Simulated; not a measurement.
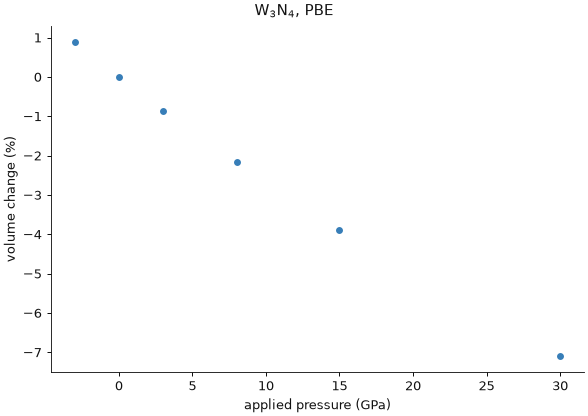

Plotted: volume change against applied pressure for W₃N₄, space group Pm-3m (No. 221).

Starting cell:
```xyz
7
Lattice="4.2161 0.0000 0.0000 0.0000 4.2161 0.0000 0.0000 0.0000 4.2161" Properties=species:S:1:pos:R:3 pbc="T T T"
W     2.1080    2.1080    0.0000
W     0.0000    2.1080    2.1080
W     2.1080    0.0000    2.1080
N     2.1080    2.1080    2.1080
N     2.1080    0.0000    0.0000
N     0.0000    2.1080    0.0000
N     0.0000    0.0000    2.1080
```

How it was computed, with an electronic-structure code: volume, enthalpy and cell of a crystal along a series of hydrostatic pressures at zero temperature, keeping its symmetry; changes are against the given cell; the k mesh follows the cell and the gap; plane waves with PAW datasets, Γ-centred k mesh; energies extrapolated to zero smearing. Level: PBE, no spin polarisation.

```json
{"setting": "wave cutoff", "value": "420 eV"}
{"setting": "occupations", "value": "Gaussian"}
{"setting": "k mesh at zero pressure", "value": "8×8×8"}
{"setting": "smearing width at zero pressure", "value": "0.1 eV"}
```

From this curve and the settings, what does the calculation give for the change of a and enthalpy change at the same points?

The change of a falls from 0.30 % at applied pressure −3 GPa to −2.42 % at 30 GPa. The enthalpy change rises from −0.20 eV/atom at applied pressure −3 GPa to 1.93 eV/atom at 30 GPa.

| applied pressure (GPa) | change of a (%) | enthalpy change (eV/atom) |
| --- | --- | --- |
| −3 | 0.30 | −0.20 |
| 0 | 0.00 | 0.00 |
| 3 | −0.29 | 0.20 |
| 8 | −0.73 | 0.53 |
| 15 | −1.31 | 0.98 |
| 30 | −2.42 | 1.93 |

Cost: 6 timed runs behind this (inputs of 7 atoms) took 14 to 39 s of wall time each (median 19 s), on 2 threads of Intel Xeon Platinum 8259CL (Skylake/Cascade Lake). For example: PBE cell relaxation, 14 s. Launch command: `dft run input.yaml --threads 2 --pin off --max-ram 5120MiB --backend cpu --events-out ev --progress --plain --runs-dir out`. The hosts were shared, and the program was a development build.
